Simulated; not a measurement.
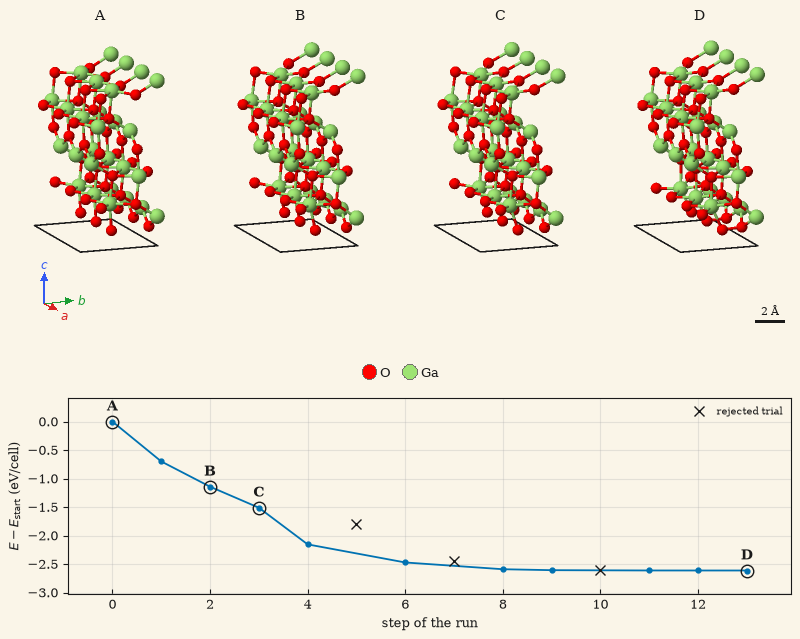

Frames of a relaxation of a slab of composition Ga₂O₃ (cut from the C2/m phase), marked on the history of the run. Style: ball-and-stick. Shown: the 3 × 1 repeat of the cell, outlined in the plane, without the vacuum (origin shifted), slightly off an axis.

Case: (1 0 0) slab, atoms relaxed. The slab is the (1 0 0) face of Ga2O3.

Computed with an electronic-structure code, DFT PBEsol, scalar-relativistic, plane waves, PAW.

The input:
```yaml
crystal:
  lattice:
    - [3.0473530166, 0.0, 0.0]
    - [0.0, 5.8105123858, 0.0]
    - [0.0, 0.0, 25.8923349043]
  atoms:
    - { symbol: O, position: [0.0, 0.0072311461, 0.2896610146] }
    - { symbol: O, position: [0.0, 0.4915597232, 0.2930967028] }
    - { symbol: Ga, position: [0.5, 0.4993219298, 0.3330601403] }
    - { symbol: Ga, position: [0.0, 0.9842787268, 0.3645121123] }
    - { symbol: O, position: [0.5, 0.7761103965, 0.3674974454] }
    - { symbol: O, position: [0.5, 0.2253374439, 0.3711774049] }
    - { symbol: O, position: [0.0, 0.0228488601, 0.4419010166] }
    - { symbol: O, position: [0.0, 0.4720759074, 0.4455809762] }
    - { symbol: Ga, position: [0.5, 0.2639075772, 0.4485663092] }
    - { symbol: Ga, position: [0.0, 0.7488643741, 0.4800182813] }
    - { symbol: O, position: [0.5, 0.7566265808, 0.5199817187] }
    - { symbol: O, position: [0.5, 0.2409551578, 0.5234174069] }
    - { symbol: Ga, position: [0.0, 0.2487173645, 0.5633808444] }
    - { symbol: Ga, position: [0.5, 0.7336741614, 0.5948328164] }
    - { symbol: O, position: [0.0, 0.5255058312, 0.5978181495] }
    - { symbol: O, position: [0.0, 0.9747328785, 0.601498109] }
    - { symbol: O, position: [0.5, 0.7722442947, 0.6722217207] }
    - { symbol: O, position: [0.5, 0.2214713421, 0.6759016803] }
    - { symbol: Ga, position: [0.0, 0.0133030118, 0.6788870133] }
    - { symbol: Ga, position: [0.5, 0.4982598088, 0.7103389854] }
basis:
  ecutwfc: 420
kpoints:
  mp_grid: { grid: [9, 5, 1] }
hamiltonian:
  xc: pbesol
scf:
  occupations: { method: gaussian, width: 0.05 }
output:
  forces: true
  eigenvalues: true
relax:
  adjacent_minimum: "off"
  f_tol: 0.02
  max_steps: 60
efield:
  axis: 3
  dipole_correction: true
  ramp_width: 0.04
```

Run as
```bash
dft run input.yaml --threads 2 --pin off --max-ram 5120MiB --backend cpu --events-out ev --progress --plain --runs-dir out
```

Question: What happens along the run?

Answer: The largest move relative to the layer's centre is that of O1, 0.82 Å within the plane. Largest moves by element: O 0.82 Å, Ga 0.44 Å. The cell stays as it was. Near-neighbour distances that change, for instance: O1–O2 2.816 → 1.469 Å, O17–Ga20 1.873 → 2.106 Å, O18–Ga20 1.839 → 1.997 Å, O6–Ga9 2.016 → 1.921 Å. New bonds form, among them: O1–O2 (2.82 → 1.47 Å). Among the angles between lasting bonds that change: O1–Ga4–O7 169.7° → 154.5°, O16–Ga19–O18 91.7° → 105.4°, O2–Ga3–O6 106.0° → 95.8°. The energy falls by 2.613 eV per cell of the calculation in 10 accepted moves (13 points after the start). Largest force component: 2.6 eV/Å at the start, 0.0062 eV/Å at the end. The line search rejected the trial steps at points 5, 7, 10 of the run, counted from 0. The run may lie on a higher electronic state than the lowest, so the end point isn't shown to be the ground-state structure. From step 0 to 2: O18 moves most (0.34 Å), energy −1.142 eV per cell of the calculation. From step 2 to 3: O1 moves most (0.20 Å), energy −0.369 eV per cell of the calculation. From step 3 to 13: O5 moves most (0.36 Å), energy −1.102 eV per cell of the calculation.

| step | E − E(0), meV/atom | largest force component, eV/Å | note |
| --- | --- | --- | --- |
| 0 | 0.00 | 2.5856 |  |
| 1 | -34.96 | 1.3927 |  |
| 2 | -57.12 | 0.7027 |  |
| 3 | -75.56 | 1.4071 |  |
| 4 | -107.73 | 1.3499 |  |
| 5 | -90.09 | 8.6059 | rejected |
| 6 | -123.61 | 1.1437 |  |
| 7 | -122.40 | 2.4657 | rejected |
| 8 | -129.54 | 0.3233 |  |
| 9 | -130.37 | 0.3013 |  |
| 10 | -130.11 | 0.2234 | rejected |
| 11 | -130.63 | 0.0424 |  |
| 12 | -130.65 | 0.0292 |  |
| 13 | -130.66 | 0.0062 |  |

Time and hardware: the PBEsol relaxation behind this (20 atoms in its input) took 7.3 min of wall time on 2 threads of Intel Xeon 6975P-C (Granite Rapids), with a peak memory of 1.3 GiB. The host was shared with other jobs. The program was a development build.
